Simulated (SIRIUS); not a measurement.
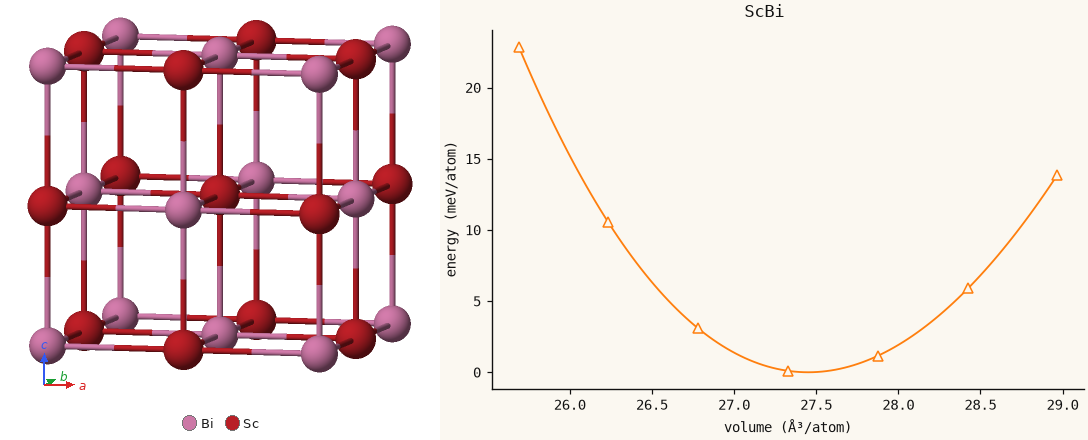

The picture above shows the energy against volume for ScBi, space group Fm-3m (No. 225). The conventional cell is drawn beside the plot.

Structure:
```xyz
2
Lattice="0.0000 3.0121 3.0121 3.0121 0.0000 3.0121 3.0121 3.0121 0.0000" Properties=species:S:1:pos:R:3 pbc="T T T"
Bi    0.0000    0.0000    0.0000
Sc    3.0121    3.0121    3.0121
```

Calculation (SIRIUS 7.12.0): all-electron LAPW DFT, no spin polarisation; energies at scaled volumes of the given cell, shape and fractions fixed, counted from the fit's minimum, third-order Birch-Murnaghan fit. Level: PBE.

- k mesh: 8×8×8
- occupations: Fermi–Dirac
- smearing width: 0.05 eV
- potentials: all electron FP LAPW
- program settings: basis apw+lo standard, gk cutoff 3.67 1/bohr, pw cutoff 20 1/bohr

Question: Give the fitted equation-of-state parameters.

Answer: A third-order Birch–Murnaghan fit gives V0 = 27.45 Å³/atom, B0 = 58 GPa and B′ = 4.0.

Caveats: spin-orbit coupling left out, heavy elements.

Cost: the PBE equation of state behind this (2 atoms in its input) took 11 min of wall time on one thread of Arm Neoverse V2. The host was shared, so the time is rough.
